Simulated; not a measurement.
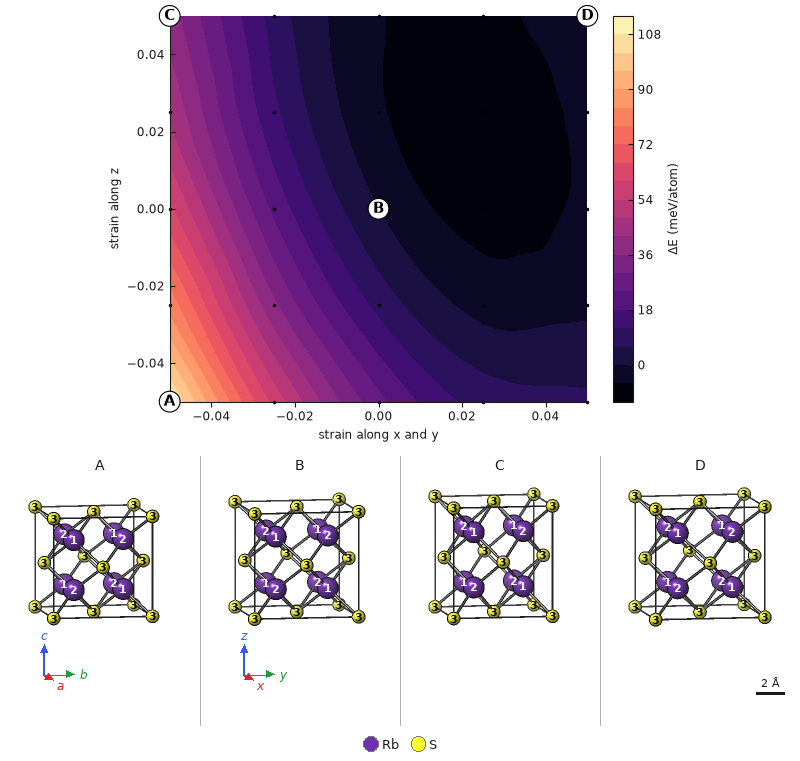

A scan of a crystal of Rb$_{2}$S (Fm-3m): the cell is strained equally along x and y and separately along z, with the atoms kept at their fractional coordinates. x, y and z are the Cartesian axes of the input. The map is interpolated between the computed points (dots). The lettered frames are marked on it. Style: ball-and-stick. Shown: the conventional cell (4 times the calculation's cell), slightly off an axis. Lengths and directions refer to the drawn axes.

These are results of DFT PBE, scalar-relativistic, plane waves, PAW, not measurements. Set-up: plane-wave cutoff 420 eV; k-point mesh 6 × 6 × 6; occupations gaussian; smearing width 0.05 eV; no spin polarisation. Energies (free energies at the smearing named) are counted from the cell as listed in its source, which wasn't relaxed.

What does the map show?

In pairs of (strain along x and y; strain along z): the lowest computed point lies at (0.025, 0.025) (−10.4 meV/atom), the highest at (−0.050, −0.050) (108.5 meV/atom). The valley is tilted: raising the in-plane strain is made harder by raising the strain along z (cross term 0.38 of the geometric mean of the two curvatures). Over the ranges scanned the energy rises more along the first axis, the in-plane strain. The pressure runs from −1.0 GPa at (0.050, 0.050) to 5.8 GPa at (−0.050, −0.050). The frames lie at A (−0.050, −0.050): 108.5 meV/atom, B (0.000, 0.000): 0.0 meV/atom, C (−0.050, 0.050): 38.7 meV/atom, D (0.050, 0.050): 0.0 meV/atom.

Cost: 25 of the runs behind this (PBE single point; inputs of 3 atoms) needed 1.9 to 4 s of wall time each (median 3.5 s), on one thread (processor not recorded). Launch command: `dft run input.yaml --threads 1 --pin off --max-ram 1228MiB --backend cpu --events-out ev --progress --plain --runs-dir out`. The program was a development build.
